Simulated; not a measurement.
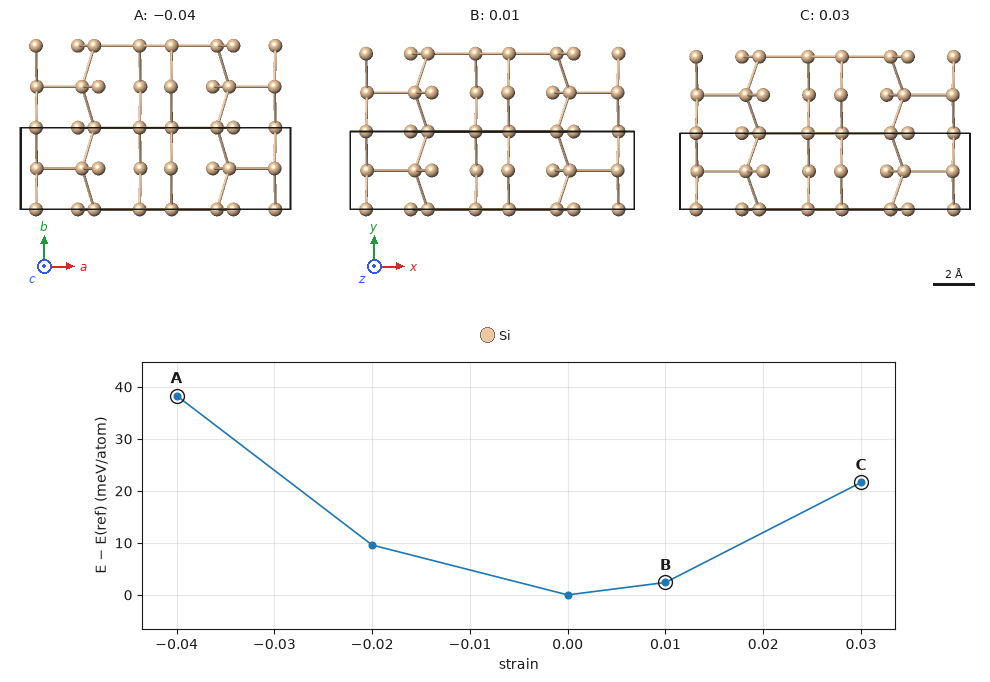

Energy scan for crystalline Si (C2/m), in which the cell is strained along x and oppositely along y, with the atoms kept at their fractional coordinates. x, y and z are the Cartesian axes of the input. The lettered frames are marked on the plot. The picture is a ball-and-stick view of the conventional cell (2 times the calculation's cell), repeated 1 × 2 × 1 with one cell outlined, seen along the c axis. Lengths and directions refer to the drawn axes.

Method: DFT r2SCAN, scalar-relativistic, plane waves, PAW. Set-up: plane-wave cutoff 500 eV; k-point mesh 10 × 10 × 6; occupations gaussian; smearing width 0.05 eV; no spin polarisation. Energies (free energies at the smearing named) are counted from the relaxed crystal.

> Read off the main features of the energy profile.

The lowest computed point lies at the strain 0.00 (0.0 meV/atom). The end points stand at 38.3 meV/atom (−0.04) and 21.6 meV/atom (0.03). The curvature at zero strain, (1/V) d²E/dε², is about 370 GPa; it is C₁₁ + C₂₂ − 2C₁₂ with clamped ions. The distortion keeps the space group C2/m. At the strain −0.04 the cell of the drawing goes a 13.845 → 13.291 Å, b 3.847 → 4.001 Å, c 6.338 → 6.335 Å, β 96.8° → 96.5°. The band gap on the mesh, 0.42 eV in the reference, closes at −0.04.

Run times: 5 of the runs behind this (r2SCAN single point; inputs of 8 atoms) took 66 to 82 s of wall time each (median 71 s), on 2 threads of Intel Xeon Platinum 8259CL (Skylake/Cascade Lake). Launch command: `dft run input.yaml --threads 2 --pin off --max-ram 5120MiB --backend cpu --events-out ev --progress --plain --runs-dir out`. The hosts were shared, so the times are rough. The program was a development build.
